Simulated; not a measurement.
## Run report: ScAl, geometry relaxation

ScAl (Pm-3m, 2 atoms in the cell), computed with DFT PBEsol, scalar-relativistic, plane waves, PAW, no spin polarisation.

The structure derives from a Materials Project entry. It belongs to a series of runs on one base structure; here: relaxed under PBEsol.

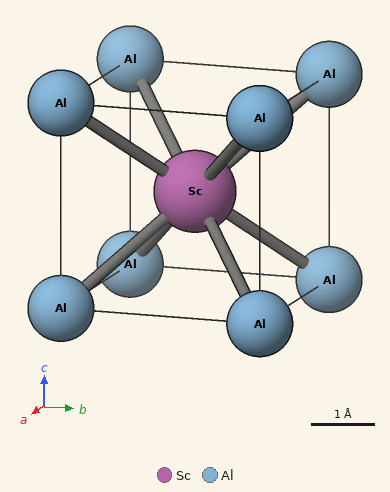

*The starting structure (ball-and-stick view of the cell of the calculation, seen slightly off an axis).*

Results in brief:

| quantity | value |
| --- | --- |
| outcome | converged |
| space group (tolerance 0.01 Å) | Pm-3m (221) |
| electrons treated | 14 |
| free energy | −2636.8838 eV |
| Fermi energy | 9.743 eV |
| gap on the k-point mesh | none (metallic) |
| pressure | 0.00 GPa |
| final volume | 37.52 Å³ |
| largest force (length of the vector) at the end | under 0.001 eV/Å |
| final cell | a = 3.348 Å, b = 3.348 Å, c = 3.348 Å, α = 90.00°, β = 90.00°, γ = 90.00° |
| hardware | 1 thread of Intel Xeon @ 2.50GHz (Skylake/Cascade Lake), 192 GiB of memory available, shared host |
| wall time | 8 s |
| peak memory | 0.4 GiB |

Results are sensitive to the k-point mesh.

Input file:
```yaml
crystal:
  lattice:
    - [3.3478901151, 0.0, 0.0]
    - [0.0, 3.3478901151, 0.0]
    - [0.0, 0.0, 3.3478901151]
  atoms:
    - { symbol: Sc, position: [0.5, 0.5, 0.5] }
    - { symbol: Al, position: [0.0, 0.0, 0.0] }
basis:
  ecutwfc: 420
kpoints:
  mp_grid: { grid: [12, 12, 12] }
hamiltonian:
  xc: pbesol
scf:
  occupations: { method: fermi_dirac, width: 0.15 }
output:
  forces: true
  stress: true
  eigenvalues: true
relax:
  adjacent_minimum: "off"
  f_tol: 0.001
  max_steps: 60
  cell: { stress_tol: 0.01 }
```

Run as:
```bash
dft run input.yaml --threads 1 --pin off --max-ram 3072MiB --backend cpu --events-out ev --progress --plain --runs-dir out
```

What the program printed:
```
Engine: dft, x86_64-unknown-linux-gnu
Pseudopotentials: kind: paw
Pseudopotential: Sc, paw, valence charge 11, recommended cutoff 420 eV (normal), Sc.paw
Pseudopotential: Al, paw, valence charge 3, recommended cutoff 420 eV (normal), Al.paw
Functional definition: PBEsol
  exchange = pbesol_x
  correlation = pbesol_c
Crystal: 2 atoms, lattice volume = 37.524 Å³
Basis set: ecut = 420 eV, 739 PW (Γ), exchange–correlation on 48×48×48 points (8 copies of the dense FFT grid, shifted against one another)
Bands: 11, of which v1, the nominal top of the filled ones, is band 7 counted from 1 (6 counted from 0)
Symmetry: 48 space group operations
Space group: Pm-3m (ITA 221), of the structure as read, at distance tolerance 3.3e-5 Å
k-points: 84 of 1728
Non-local potential: Sc, projectors of the file, l = 0: 3, l = 1: 2, l = 2: 3, l = 3: 1
Non-local potential: Al, projectors of the file, l = 0: 2, l = 1: 2, l = 2: 1
PAW form: soft (Blöchl's): semilocal exchange-correlation on the pseudo side does not see the compensation charge
PAW frozen core: Sc, regenerated for the run's functional, and the local potential with it (the file was generated under x = pbe(κ = 0.804, μ = 0.2195149727645171), c = pbe(β = 0.06672455060314922))
PAW frozen core: Al, regenerated for the run's functional, and the local potential with it (the file was generated under x = pbe(κ = 0.804, μ = 0.2195149727645171), c = pbe(β = 0.06672455060314922))
PAW one-centre angular grid: Sc, 590 points (default); XC on 64 Gauss nodes
PAW one-centre angular grid: Al, 110 points (default); XC on 64 Gauss nodes
Initial density: superposition of atomic densities (neutral atoms: chi_scale 0, normalization atom), corrected by the library's trained network
Initial wavefunctions: pseudopotential atomic-orbital guess
Functional: x = pbesol(κ = 0.804, μ = 0.12345679012345678), c = pbesol(β = 0.046)
SCF iter   1: F=—  HF=-2636.885514 eV  |F-HF|=—  |Δ(HF+E_count)|=         —  Δρ=2.61e-3  dr2=4.11e-3  ethr=1.77e-3  ⟨swp⟩=5.0  Hψ=4870  notcnv=0
preconditioner: auto → none  [metal: Δε(μ)=0.104 eV  Ē_g=5.022 eV  σ=0.150 eV  W_gap=0.17  n_scr=6 (ndim 8)  ℏωp=14.8 eV  f_vac=0.000  D(μ)=0.96/eV (n_scr^D=6)  sad-step TF]
SCF iter   2: F=—  HF=-2636.884374 eV  |F-HF|=—  |Δ(HF+E_count)|=   1.14e-3  Δρ=1.65e-3  dr2=1.65e-3  ethr=2.94e-5  ⟨swp⟩=1.0  Hψ=1597  notcnv=0
SCF iter   3: F=—  HF=-2636.883805 eV  |F-HF|=—  |Δ(HF+E_count)|=   5.69e-4  Δρ=1.07e-4  dr2=2.17e-6  ethr=1.18e-5  ⟨swp⟩=2.0  Hψ=1176  notcnv=0
SCF iter   4: F=—  HF=-2636.883807 eV  |F-HF|=—  |Δ(HF+E_count)|=   1.95e-6  Δρ=6.15e-5  dr2=1.94e-6  ethr=1.55e-8  ⟨swp⟩=2.0  Hψ=1633  notcnv=0
SCF iter   5: F=—  HF=-2636.883807 eV  |F-HF|=—  |Δ(HF+E_count)|=   5.28e-7  Δρ=2.10e-5  dr2=2.40e-7  ethr=1.39e-8  ⟨swp⟩=2.2  Hψ=1557  notcnv=0
SCF iter   6: F=-2636.883807 eV  HF=-2636.883807 eV  |F-HF|=8.98e-9  |Δ(HF+E_count)|=   6.41e-8  Δρ=4.65e-6  dr2=1.11e-8  ethr=7.14e-10  ⟨swp⟩=4.4  Hψ=3706  notcnv=0
SCF 1 converged in 6 iterations: F = -2636.883807 eV  dr2 = 1.11e-8
  greatest PAW one-centre occupation: 0.998 electrons in one spin orbital (limit 2), on the Sc atom at site 0 (counted from 0), in its partial waves of l = 0
relax step   1: F+E_penalty+E_count = -2636.88380667 eV  Δ(F+E_penalty+E_count) = +0.000e0 eV  max|allowed force component| = 1.200e-28 eV/Å  Δτ_max = 0.0000 Å  P = +0.000 GPa  Ω = 37.524 Å³  (6 SCF iters, dr2 threshold 1.00e-7 eV, accepted)
Initial density: handed on by an earlier stage of this run
Initial wavefunctions: pseudopotential atomic-orbital guess (no wavefunctions were taken with the density)
iter 1 solved again at ethr=4.35e-9 eV; its pass at ethr=3.10e-3 eV (dr2=6.10e-7 eV) is discarded
SCF iter   1: F=—  HF=-2636.883804 eV  |F-HF|=—  |Δ(HF+E_count)|=         —  Δρ=5.09e-6  dr2=1.44e-8  ethr=4.35e-9  ⟨swp⟩=3.0  Hψ=7877  notcnv=0
preconditioner: auto → none  [metal: Δε(μ)=0.085 eV  Ē_g=5.040 eV  σ=0.150 eV  W_gap=0.14  n_scr=6 (ndim 8)  ℏωp=14.8 eV  f_vac=0.000  D(μ)=0.96/eV (n_scr^D=6)]
SCF iter   2: F=—  HF=-2636.883807 eV  |F-HF|=—  |Δ(HF+E_count)|=   2.37e-6  Δρ=3.17e-6  dr2=6.07e-9  ethr=1.03e-10  ⟨swp⟩=2.2  Hψ=1620  notcnv=0
SCF iter   3: F=—  HF=-2636.883807 eV  |F-HF|=—  |Δ(HF+E_count)|=   1.77e-9  Δρ=8.77e-7  dr2=1.47e-10  ethr=4.33e-11  ⟨swp⟩=2.5  Hψ=1465  notcnv=0
SCF iter   4: F=—  HF=-2636.883807 eV  |F-HF|=—  |Δ(HF+E_count)|=  4.50e-11  Δρ=4.16e-7  dr2=9.75e-11  ethr=1.05e-12  ⟨swp⟩=2.0  Hψ=1190  notcnv=0
SCF iter   5: F=—  HF=-2636.883807 eV  |F-HF|=—  |Δ(HF+E_count)|=  2.82e-11  Δρ=1.73e-7  dr2=1.68e-11  ethr=6.96e-13 (applied; sched 1.00e-12)  ⟨swp⟩=1.8  Hψ=1074  notcnv=0
SCF iter   6: F=-2636.883807 eV  HF=-2636.883807 eV  |F-HF|=1.36e-12  |Δ(HF+E_count)|=  5.91e-12  Δρ=3.72e-8  dr2=5.75e-13  ethr=1.00e-12  ⟨swp⟩=2.7  Hψ=3142  notcnv=0
SCF 2 converged in 6 iterations: F = -2636.883807 eV  dr2 = 5.75e-13
relax step   2: F+E_penalty+E_count = -2636.88380667 eV  Δ(F+E_penalty+E_count) = -6.143e-9 eV  max|allowed force component| = 1.762e-29 eV/Å  Δτ_max = 0.0000 Å  P = +0.000 GPa  Ω = 37.524 Å³  stress off target by 1.20e-4 GPa  SCF on the basis re-selected at this cell (its energy is not comparable with the rows above)  (6 SCF iters)
```

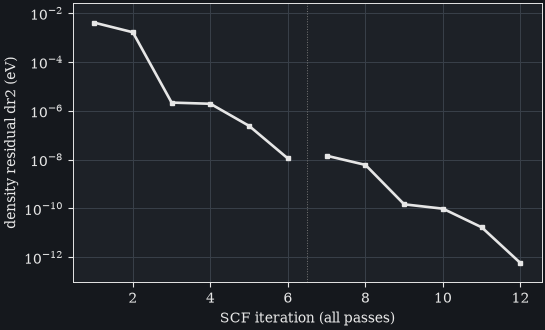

*Convergence of the self-consistent field: density residual dr2 against the SCF iteration. The dotted lines part the SCF passes of the relaxation: geometry steps, rejected trials and re-solves on a re-selected basis.*

The passes take 6 and 6 iterations.

```
basis re-selected at this cell: Δ(F+E_penalty+E_count) = -6.143e-9 eV, ΔP = -0.000 GPa vs the last step (what re-selecting the basis moved, of the pressure what is left beyond the Pulay correction that the steps carried, after the strain that the cell walked since its last selection, with what the two solves' SCF thresholds leave and, on support functions, any second-order correction that the steps lacked; it is no measure of the basis error at this ecutwfc). This SCF's stress stands 1.20e-4 GPa from its target on what of the cell is left free (relax.cell.stress_tol is 1.00e-2 GPa) and its largest allowed force component is 1.76e-29 eV/Å (relax.f_tol is 1.00e-3 eV/Å): within both
SCF converged after 6 iterations
Free energy (F): -2636.883807 eV
Harris-Foulkes:  -2636.883807 eV  (|F-HF|=1.36e-12)
Internal energy: -2636.808159 eV  (E = F + TS)
E sigma→0 (E₀):  -2636.845983 eV
Entropy (-TS):   -0.075647 eV (-37.824 meV/atom)
Fermi energy:    9.742966 eV
--- Per-component energies (eV) ---
  E_band       = -147.664083
  E_kinetic    = 285.253342
  E_local      = -909.930575  (includes V_loc(G=0)·N_el)
  E_nonlocal   = 94.962906
  E_hartree    = 330.374570
  E_xc         = -143.375735
  E_vxc        = -158.551958  (∫ρ·V_xc dr)
  E_paw        = -1387.187278  (= ΣΔE_a)
  E_vpaw       = -120.146960  (= ΣTr[D̂ρ^β])
  E_aug_tail   = 0.000008  (compensation charges beyond the density's cutoff)
  E_ewald      = -907.053561
  E_core_change = 0.148164  (= ΣΔE_core)
  E_smearing   = -0.075647  (= −TS)
  E_closure    = 0.000000  (closes the sum)
  Σ components = -2636.883807   (vs F -2636.883807, Δ=0.00e0)
--- Forces (eV/Å), atoms counted from 1 ---
  atom   1  Sc     0.00000000     0.00000000     0.00000000
  atom   2  Al    -0.00000000     0.00000000    -0.00000000
  max |Σ_I F_I| component: 3.21e-29 eV/Å
--- Stress (GPa, compression-positive) ---
        0.000120      -0.000000       0.000000
        0.000000       0.000120       0.000000
        0.000000       0.000000       0.000120
  P = ⅓ Tr σ = 0.0001 GPa (0.001 kbar)
--- Band table (eV; the first three rows and the last of 84) ---
  k-point 0: bands = ["-39.3941", "-18.0707", "-18.0707", "-18.0707", "1.2355", "9.0640", "9.0640", "12.5442", "12.5442", "12.5442", "13.5713"]
  k-point 1: bands = ["-39.3930", "-18.0841", "-18.0695", "-18.0695", "1.3365", "8.9658", "9.1157", "12.2085", "12.2085", "12.5596", "13.2897"]
  k-point 2: bands = ["-39.3900", "-18.1205", "-18.0663", "-18.0663", "1.6353", "8.5842", "9.2639", "11.6834", "11.6834", "12.6021", "12.8837"]
  k-point 83: bands = ["-39.3463", "-18.2121", "-18.2121", "-18.2121", "7.1723", "7.1723", "7.1723", "9.3954", "12.7151", "12.7151", "12.7151"]
--- Relaxed structure (1 steps of the walk, 1 accepted, 1 SCFs on fresh bases) ---
  F+E_penalty+E_count = -2636.88380667 eV   max|allowed force component| = 1.762e-29 eV/Å   (the final SCF, on the basis selected at the relaxed cell)
  cell:  # Å, volume = 37.5244 Å³
    - [3.3478901151, 0.0, 0.0]
    - [0.0, 3.3478901151, 0.0]
    - [0.0, 0.0, 3.3478901151]
  atoms:
    - { symbol: Sc, position: [0.49999999999999994, 0.49999999999999994, 0.49999999999999994] }
    - { symbol: Al, position: [0.0, 0.0, 0.0] }
```

Trajectory as extended XYZ (Å, eV, eV/Å), 2 frames, from step=1 to step=2:
```
2
Lattice="3.3479 0.0000 0.0000 0.0000 3.3479 0.0000 0.0000 0.0000 3.3479" Properties=species:S:1:pos:R:3:forces:R:3 step=1 energy=-2636.88381 pressure_GPa=0.00
Sc    1.6739    1.6739    1.6739    0.0000   0.0000   0.0000
Al    0.0000    0.0000    0.0000    0.0000   0.0000   0.0000
2
Lattice="3.3479 0.0000 0.0000 0.0000 3.3479 0.0000 0.0000 0.0000 3.3479" Properties=species:S:1:pos:R:3:forces:R:3 step=2 energy=-2636.88381 pressure_GPa=0.00
Sc    1.6739    1.6739    1.6739    0.0000   0.0000   0.0000
Al    0.0000    0.0000    0.0000    0.0000   0.0000   0.0000
```

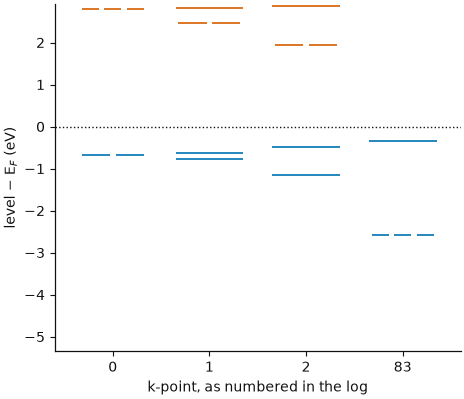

*Kohn–Sham levels near the Fermi level (dotted) at the few k-points that the log prints; levels within 0.02 eV of each other stand side by side.*

The system is metallic on the full mesh.
